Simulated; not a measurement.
System: CuAu, space group P4/mmm (No. 123).

The given structure:
```
Cu Au
1.0
     2.80000    0.00000    0.00000
     0.00000    2.80000    0.00000
     0.00000    0.00000    3.67000
Cu Au
1 1
Direct
  0.50000 0.50000 0.50000
  0.00000 0.00000 0.00000
```

One of the inputs:
```
crystal:
  lattice:
    - [2.8, 0.0, 0.0]
    - [0.0, 2.8, 0.0]
    - [0.0, 0.0, 3.67]
  atoms:
    - { symbol: Cu, position: [0.5, 0.5, 0.5] }
    - { symbol: Au, position: [0.0, 0.0, 0.0] }
kpoints:
  mp_grid: { grid: [12, 12, 9] }
  band_path:
    path:
      - [0.0, 0.0, 0.0]
      - [0.0, 0.5, 0.0]
      - [0.5, 0.5, 0.0]
      - [0.0, 0.0, 0.0]
      - [0.0, 0.0, 0.5]
      - [0.0, 0.5, 0.5]
      - [0.5, 0.5, 0.5]
      - [0.0, 0.0, 0.5]
      - [0.0, 0.5, 0.0]
    npoints: 8
scf:
  occupations: { method: fermi_dirac, width: 0.08 }
hamiltonian:
  xc: pbe
  pseudopotentials: { kind: paw }
output:
  forces: true
  stress: true
  eigenvalues: true
  efg: { contact_densities: true }
  populations: true
  bader: true
  dos: { projected: true, de: 0.2, e_range: [-14, 8] }
```

Computed with an electronic-structure code: periodic Kohn-Sham DFT of a crystal at fixed atoms, scaled to the stated factor times the given cell; pressure positive in compression. Level: PBE, no spin-orbit coupling.

- method: frozen-core PAW
- relativity: scalar
- k mesh: 12×12×9
- occupations: Fermi–Dirac
- smearing width: 0.08 eV
- wave cutoff: 420 eV
- PAW set: soft_2

V(given) is 14.39 Å³/atom.

Predict the pressure and largest field gradient Vzz against V/V(given). The V/V(given) takes the values 0.941, 0.970, 1.000, 1.030, 1.060.

The pressure falls from 19.4 GPa at V/V(given) 0.941 to −2.1 GPa at 1.060, and changes sign near 1.044. The largest field gradient Vzz falls from 6.803 1e21 V/m² at V/V(given) 0.941 to 6.329 1e21 V/m² at 1.060. The volume at zero pressure from a fit of the pressures is 15 Å³/atom. The bulk modulus from that fit is 138 GPa.

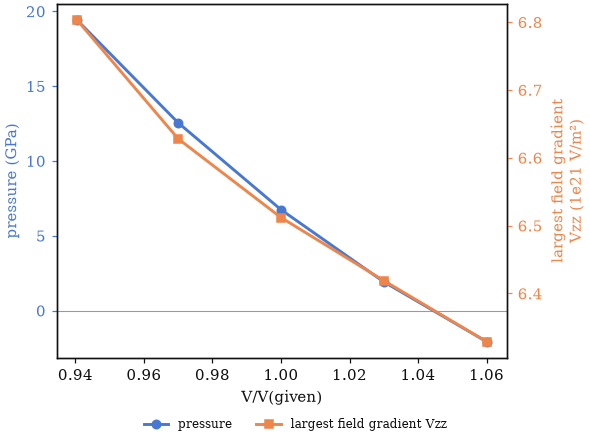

Caveats: field gradient without spin-orbit coupling on heavy atoms; no gap: field gradients move with the k mesh; no spin-orbit coupling on heavy atoms; the atomic fractions, and in a volume scan the shape, are frozen while scaling, which makes layered, chain and framework solids too stiff.

Time and hardware: 5 timed runs behind this (inputs of 2 atoms) took 5.3 to 18 s of wall time each (median 5.5 s), on one thread (processor not recorded). The program was a development build.
